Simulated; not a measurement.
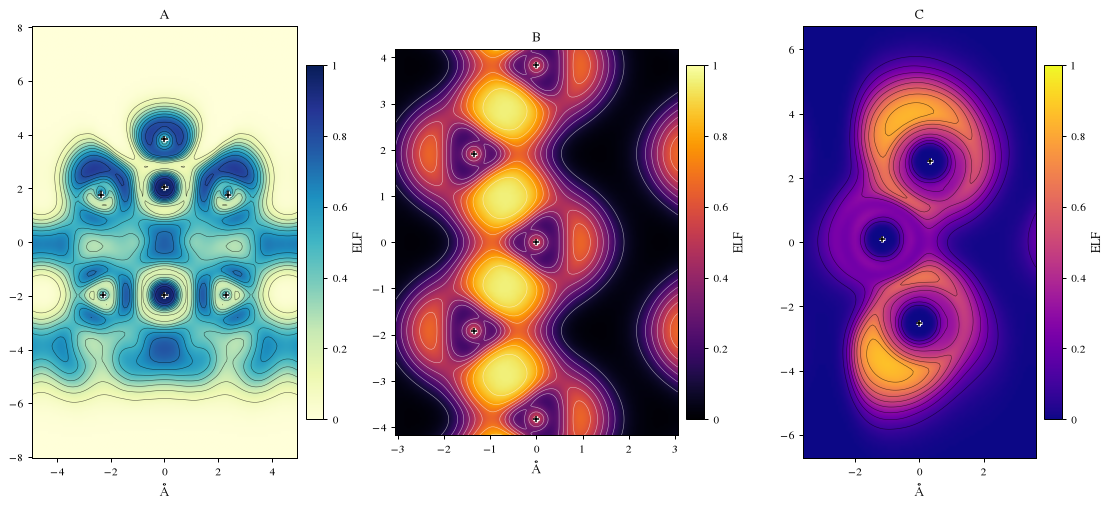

The electron localisation function of 3 systems, each on a plane through atoms (crosses mark nuclei in the plane).

The calculation used DFT PBE+D3(BJ), scalar-relativistic, plane waves, PAW.

System 1: Co8Si16F (slab), the (11̄0) plane of the calculation cell, a cut from vacuum to vacuum. Relaxed with some atoms held in place (force components of up to 0.5 eV/Å remain on those); computed without spin polarisation.

```yaml
crystal:
  lattice:
    - [7.50131, 0.00000, 0.00000]
    - [0.00000, 5.30423, 0.00000]
    - [0.00000, 0.00000, 24.62599]
  atoms:
    - { symbol: Co, position: [0.25000, 0.50000, 0.34516] }
    - { symbol: Co, position: [0.75000, 0.50000, 0.34516] }
    - { symbol: Si, position: [0.50000, 0.75000, 0.34516] }
    - { symbol: Si, position: [0.00000, 0.75000, 0.34516] }
    - { symbol: Si, position: [0.50000, 0.25000, 0.34516] }
    - { symbol: Si, position: [0.00000, 0.25000, 0.34516] }
    - { symbol: Co, position: [0.50000, 0.00000, 0.42132] }
    - { symbol: Co, position: [0.00000, 0.00000, 0.42132] }
    - { symbol: Si, position: [0.75000, 0.25000, 0.42132] }
    - { symbol: Si, position: [0.25000, 0.25000, 0.42132] }
    - { symbol: Si, position: [0.75000, 0.75000, 0.42132] }
    - { symbol: Si, position: [0.25000, 0.75000, 0.42132] }
    - { symbol: Co, position: [0.75524, 0.50000, 0.49648] }
    - { symbol: Co, position: [0.24461, 0.50000, 0.49647] }
    - { symbol: Si, position: [0.99992, 0.76174, 0.50187] }
    - { symbol: Si, position: [0.49990, 0.74963, 0.49794] }
    - { symbol: Si, position: [0.99992, 0.23826, 0.50187] }
    - { symbol: Si, position: [0.49990, 0.25037, 0.49794] }
    - { symbol: Co, position: [0.99988, 0.00000, 0.58435] }
    - { symbol: Co, position: [0.49988, 0.00000, 0.57402] }
    - { symbol: Si, position: [0.25626, 0.25706, 0.57313] }
    - { symbol: Si, position: [0.74353, 0.25701, 0.57313] }
    - { symbol: Si, position: [0.25626, 0.74294, 0.57313] }
    - { symbol: Si, position: [0.74353, 0.74299, 0.57313] }
    - { symbol: F, position: [0.99968, 0.00000, 0.65724] }
```

System 2: Si, the (011) plane of the conventional cell. Space group Fd-3m.

```yaml
crystal:
  lattice:
    - [5.42152, 0.00000, 0.00000]
    - [0.00000, 5.42152, 0.00000]
    - [0.00000, 0.00000, 5.42152]
  atoms:
    - { symbol: Si, position: [0.00000, 0.00000, 0.00000] }
    - { symbol: Si, position: [0.50000, 0.50000, 0.00000] }
    - { symbol: Si, position: [0.50000, 0.00000, 0.50000] }
    - { symbol: Si, position: [0.00000, 0.50000, 0.50000] }
    - { symbol: Si, position: [0.25000, 0.25000, 0.25000] }
    - { symbol: Si, position: [0.75000, 0.75000, 0.25000] }
    - { symbol: Si, position: [0.75000, 0.25000, 0.75000] }
    - { symbol: Si, position: [0.25000, 0.75000, 0.75000] }
```

System 3: InSb (slab), the (100) plane of the calculation cell, a cut from vacuum to vacuum. Relaxed with some atoms held in place (force components of up to 0.7 eV/Å remain on those).

```xyz
12
Lattice="9.2586 0.0000 0.0000 0.0000 6.5469 0.0000 0.0000 0.0000 20.6293" Properties=species:S:1:pos:R:3 pbc="T T T"
In    2.3147    3.2734    8.0001
In    6.9440    3.2734    8.0001
Sb    4.6293    1.6367    8.0001
Sb    0.0000    1.6367    8.0001
In    4.6293    0.4773   10.6183
In    0.0000    0.4773   10.6183
Sb    6.9440    5.3648   10.0556
Sb    2.3147    5.3648   10.0556
In    6.9440    3.2619   12.0036
In    2.3147    3.2619   12.0036
Sb    0.0000    1.9617   13.0478
Sb    4.6293    1.9617   13.0478
```

Which map belongs to which system?

Answer. Panel A is system 1, Co8Si16F: the plane holds Co, Si and F. Co–F (1.79 Å): the ELF peaks at about 0.75 in the valence shell of F, 0.5 Å from its nucleus, and is about 0.20 at the midpoint: no localised pair shows between them. Panel B is system 2, Si: the plane holds Si. Si–Si (2.35 Å): the ELF peaks at about 0.95 between the atoms: localised, covalent bonding. Panel C is system 3, InSb: the plane holds Sb and In. In–Sb (2.86 Å): the ELF reaches about 0.60 near the midpoint.

Wall times: PBE+D3(BJ) cell relaxation (2 atoms), 5 s on 2 threads; PBE+D3(BJ) relaxation (2 runs, 12 to 25 atoms), 1.8 to 9.1 min each on 4 threads. They ran on various AMD EPYC, Arm Neoverse and Intel Xeon processors. Launch command of the longest: `dft run input.yaml --threads 4 --pin off --max-ram 10240MiB --backend cpu --events-out ev --progress --plain --runs-dir out`. This isn't a like-for-like benchmark. The hosts were shared, and the program was a development build.
